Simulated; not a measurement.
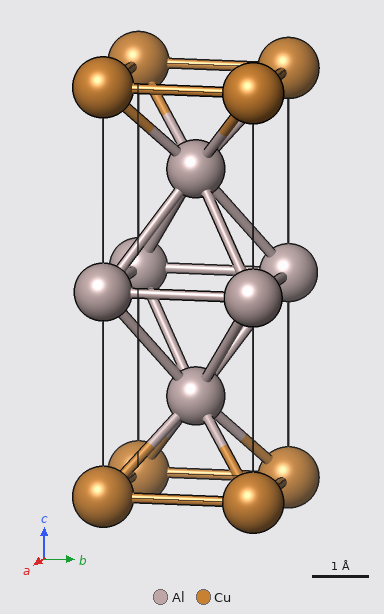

Ball-and-stick representation of a periodic structure, projected slightly off an axis. The parallelepiped is the conventional unit cell.

Al$_{3}$Cu, space group P4/mmm (No. 123), a = 2.77 Å, b = 2.77 Å, c = 7.48 Å, α = 90.00°, β = 90.00°, γ = 90.00°.

Level of theory and settings: DFT r2SCAN, scalar-relativistic, plane waves, PAW, E_cut = 500 eV, k-grid 18×18×6, Gaussian smearing of 0.15 eV, no spin polarisation.

How large a gap does the method give, if there is one?

Answer. No gap: in this calculation bands cross the Fermi level.

State the hydrostatic pressure.

Answer. The computed pressure is 1.7 GPa (compressed: it would expand). The stress isn't hydrostatic: its largest component is 3.0 GPa in size.

It goes back to a structure listed in the Materials Project. The cell was then strained or its atoms displaced on purpose. It was the input of a calculation with the program.

Cost: the r2SCAN single point behind this (4 atoms in its input) took 35 s on 2 threads of Intel Xeon at 2.5 GHz (Skylake/Cascade Lake), with a peak memory of 0.68 GiB. The host was shared, so the time is rough. The program was a development build.
